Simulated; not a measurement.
# Calculations on GdInNi4

## 1. Relaxation

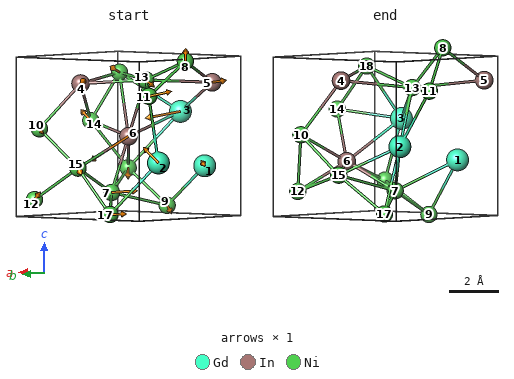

The structure of an amorphous cell of composition GdInNi4 (coarse preliminary run) before (left) and after (right) a relaxation, at one scale. The orange arrows give the displacements, at their true length.

The picture is a ball-and-stick view of the cell of the calculation (origin shifted), seen from a free direction.

All numbers below come from DFT PBE, scalar-relativistic, plane waves, PAW.

Input
```yaml
crystal:
  lattice:
    - [6.6044169796, 0.0, 0.0]
    - [0.0, 6.6044169796, 0.0]
    - [0.0, 0.0, 6.6044169796]
  atoms:
    - { symbol: Gd, position: [0.9667438551, 0.996207894, 0.7084642537], spin: 7.62 }
    - { symbol: Gd, position: [0.9511945925, 0.471002463, 0.7438644549], spin: 7.62 }
    - { symbol: Gd, position: [0.3100877618, 0.8191930559, 0.0330091302], spin: 7.62 }
    - { symbol: In, position: [0.553132362, 0.5083401716, 0.2253106417] }
    - { symbol: In, position: [0.922395698, 0.9762519073, 0.2330049131] }
    - { symbol: In, position: [0.3450036164, 0.2886218941, 0.8927438929] }
    - { symbol: Ni, position: [0.4383567745, 0.3426218422, 0.5392800289] }
    - { symbol: Ni, position: [0.8601226586, 0.3160621458, 0.3782530049] }
    - { symbol: Ni, position: [0.274963706, 0.9924619098, 0.4509494554] }
    - { symbol: Ni, position: [0.6941662354, 0.7425444116, 0.9456071826] }
    - { symbol: Ni, position: [0.939700931, 0.5802968361, 0.1665386927] }
    - { symbol: Ni, position: [0.7564941666, 0.715626771, 0.4986337942] }
    - { symbol: Ni, position: [0.1824108058, 0.3157971356, 0.2525463192] }
    - { symbol: Ni, position: [0.7221152025, 0.2032263586, 0.9771919563] }
    - { symbol: Ni, position: [0.4429355461, 0.6673223523, 0.703787334] }
    - { symbol: Ni, position: [0.5795706875, 0.0070556943, 0.6779099849] }
    - { symbol: Ni, position: [0.202750311, 0.6425871747, 0.4193704026] }
    - { symbol: Ni, position: [0.5590402512, 0.1181112066, 0.2822596669] }
basis:
  ecutwfc: 420
kpoints:
  mp_grid: { grid: [1, 1, 1] }
hamiltonian:
  xc: pbe
scf:
  occupations: { method: gaussian, width: 0.05 }
  lower_state_search: "off"
output:
  forces: true
  stress: true
  eigenvalues: true
  populations: true
  hubbard: { sites: [{ species: Gd, l: f }] }
magnetization:
  spin_polarized: true
relax:
  adjacent_minimum: "off"
  f_tol: 0.05
  max_steps: 45
  cell: { stress_tol: 0.3, fix: [shape] }
```

Launched with:
```bash
dft run input.yaml --threads 8 --pin off --max-ram 14336MiB --backend cpu --events-out ev --progress --plain --runs-dir out
```

**Summarise the run.**

Over 21 accepted moves (23 points after the start) the energy falls by 3.591 eV per cell of the calculation. Largest force component: 0.96 eV/Å at the start, 0.028 eV/Å at the end. Pressure: 2.07 GPa at the start and −0.01 GPa at the end. The line search rejected the trial step at point 20 of the run, counted from 0. The SCF was repeated once at an unchanged geometry on a basis and grid sized afresh for the cell, which shifted the energy by less than 0.05 meV per cell of the calculation at most. The largest move is that of In6, 2.07 Å along [3 1 −2]. By element the largest moves are In 2.07 Å, Gd 1.59 Å, Ni 1.20 Å. The cell stays as it was. Some distances before and after: Gd3–Ni11 3.042 → 5.533 Å, In6–Ni12 4.703 → 2.519 Å, In6–Ni8 4.812 → 2.733 Å, In6–Ni13 2.614 → 4.384 Å. New bonds form, among them: Gd1–Ni15 (3.82 → 3.18 Å), Gd1–Ni7 (4.02 → 2.91 Å), Gd2–Ni13 (3.83 → 2.91 Å), Gd2–Ni15 (3.51 → 2.84 Å). Bonds break, among them: Gd3–In5 (3.06 → 4.15 Å), Gd3–Ni11 (3.04 → 5.53 Å), Gd3–Ni17 (2.89 → 4.57 Å), In4–Ni8 (2.60 → 4.04 Å). Bond angles that change, for instance: Ni7–In6–Ni14 89.7° → 136.7°, Gd3–In6–Ni15 166.8° → 121.3°, Ni8–Gd2–Ni11 163.3° → 119.4°.

Limits of the set-up: the k-point mesh is coarse for a cell with partly filled bands; the periodic images lie only 6.6 Å apart, so the values are limited by the cell's size.

## 2. Relaxation

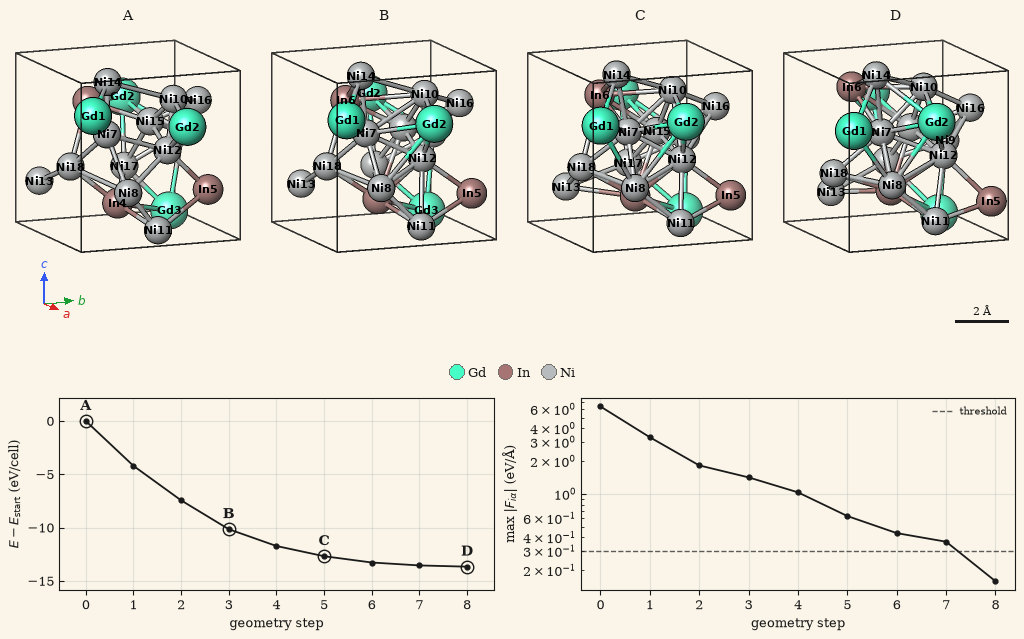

Frames of a relaxation of an amorphous cell of composition GdInNi₄ (coarse preliminary run), marked on the history of the run. A ball-and-stick model of the cell of the calculation, seen slightly off an axis.

Theory: DFT PBE, scalar-relativistic, plane waves, PAW. (plane-wave cutoff 420 eV; k-point mesh 1 × 1 × 1; occupations gaussian; smearing width 0.1 eV; collinear spin; atoms relaxed in a fixed cell; force threshold 0.3 eV/Å; at most 10 steps)

What happens along the run?

After 8 geometry steps the energy has fallen by 13.655 eV per cell of the calculation. Largest force component: 6.4 eV/Å at the start, 0.16 eV/Å at the end. The atom that moves furthest is Ni13 (1.04 Å along [2 2 −1]). By element the largest moves are Ni 1.04 Å, In 0.92 Å, Gd 0.79 Å. The cell doesn't change. Among the contacts that change: In6–Ni13 3.901 → 2.620 Å, Gd1–Ni8 3.875 → 3.004 Å, In4–Ni7 3.625 → 2.756 Å, In6–Ni10 3.701 → 2.847 Å. New bonds form, among them: Gd1–Ni12 (3.88 → 3.09 Å), Gd1–Ni16 (3.60 → 2.80 Å), Gd1–Ni8 (3.87 → 3.00 Å), Gd2–Ni14 (3.58 → 2.97 Å). Bond angles that change, for instance: Gd1–In6–Ni15 158.4° → 106.8°, Gd1–Ni7–Ni18 131.5° → 85.2°, Ni11–In5–Ni18 157.1° → 121.2°. Cost: 36 s on 8 threads of Arm Neoverse V1, on a shared host, peak memory 0.71 GiB. From step 0 to 3: In6 moves most (0.54 Å), energy −10.143 eV per cell of the calculation. From step 3 to 5: Ni atoms move most (0.37 Å), energy −2.532 eV per cell of the calculation. From step 5 to 8: Ni18 moves most (0.42 Å), energy −0.981 eV per cell of the calculation.

Limits of the set-up: the k-point mesh is coarse for a cell with partly filled bands; the periodic images lie only 6.6 Å apart, so the values are limited by the cell's size.

## 3. Dynamics

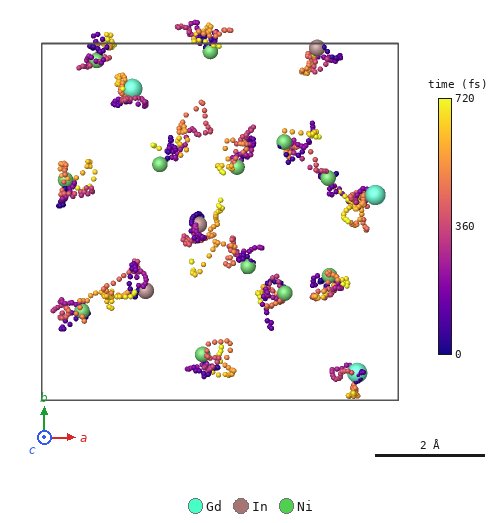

First-principles dynamics of an amorphous cell of composition GdInNi4 (18 atoms in the cell), 720 fs long. Dots mark each atom's position at evenly spaced times, coloured by time; spheres stand at the starting positions. Seen along the c axis in the simulation cell.

These are results of an electronic-structure code, DFT PBE, scalar-relativistic, plane waves, PAW, not measurements. Run with plane-wave cutoff 420 eV; k-point mesh 1 × 1 × 1; Gaussian smearing 0.1 eV; spin collinear; Langevin thermostat (NVT); set temperature 2760 K; time step 3 fs; friction 0.04 per fs.

The input:
```yaml
crystal:
  lattice:
    - [6.6044169796, 0.0, 0.0]
    - [0.0, 6.6044169796, 0.0]
    - [0.0, 0.0, 6.6044169796]
  atoms:
    - { symbol: Gd, position: [0.8846331409, 0.0766379268, 0.69148039], spin: 7.62 }
    - { symbol: Gd, position: [0.9355752764, 0.5752141977, 0.7175937768], spin: 7.62 }
    - { symbol: Gd, position: [0.2541440463, 0.872880398, 0.0327708515], spin: 7.62 }
    - { symbol: In, position: [0.4404660837, 0.492227474, 0.2299909704] }
    - { symbol: In, position: [0.7724423386, 0.9874403743, 0.1873572726] }
    - { symbol: In, position: [0.2917402022, 0.3071944305, 0.8292178858] }
    - { symbol: Ni, position: [0.5786321053, 0.375114583, 0.6059911965] }
    - { symbol: Ni, position: [0.8070510674, 0.3492189607, 0.3357064752] }
    - { symbol: Ni, position: [0.1546326257, 0.9526028726, 0.4405650744] }
    - { symbol: Ni, position: [0.5477036156, 0.6534136439, 0.8498369051] }
    - { symbol: Ni, position: [0.8030619609, 0.6226676368, 0.1022931133] }
    - { symbol: Ni, position: [0.6800464074, 0.7235342105, 0.4628297846] }
    - { symbol: Ni, position: [0.1132208568, 0.2504921027, 0.1789037137] }
    - { symbol: Ni, position: [0.6817695378, 0.3002539854, 0.967352163] }
    - { symbol: Ni, position: [0.3315686031, 0.6609395347, 0.5701422909] }
    - { symbol: Ni, position: [0.4730784726, 0.9775946011, 0.6883436061] }
    - { symbol: Ni, position: [0.0670091969, 0.6177099854, 0.3276810842] }
    - { symbol: Ni, position: [0.4514008404, 0.1285747807, 0.3588893774] }
basis:
  ecutwfc: 420
kpoints:
  mp_grid: { grid: [1, 1, 1] }
hamiltonian:
  xc: pbe
scf:
  occupations: { method: gaussian, width: 0.1 }
  lower_state_search: "off"
  convergence: { dr2_threshold: 1.0e-06 }
output:
  forces: true
  stress: true
  eigenvalues: true
  populations: true
magnetization:
  spin_polarized: true
md:
  timestep: 3.0
  n_steps: 240
  ensemble: nvt_langevin
  friction: 0.04
  temperature: 2760
  initial_velocities: maxwell_boltzmann
  seed: 124445
```

Command:
```bash
dft run input.yaml --threads 8 --pin off --max-ram 14336MiB --backend cpu --events-out ev --progress --plain --runs-dir out
```

Describe the motion.

Answer. Root-mean-square distances from the starting positions over the second half, with the common drift of all atoms taken out: Ni 0.59 Å, In 0.50 Å, Gd 0.43 Å. Against the typical shortest distance between atoms in the first frame, about 2.4 Å these are large excursions, but over 720 fs one can't yet tell strong vibration from the start of diffusion.

Limits of the set-up: the k-point mesh is coarse for a cell with partly filled bands; the periodic images lie only 6.6 Å apart, so the values are limited by the cell's size.
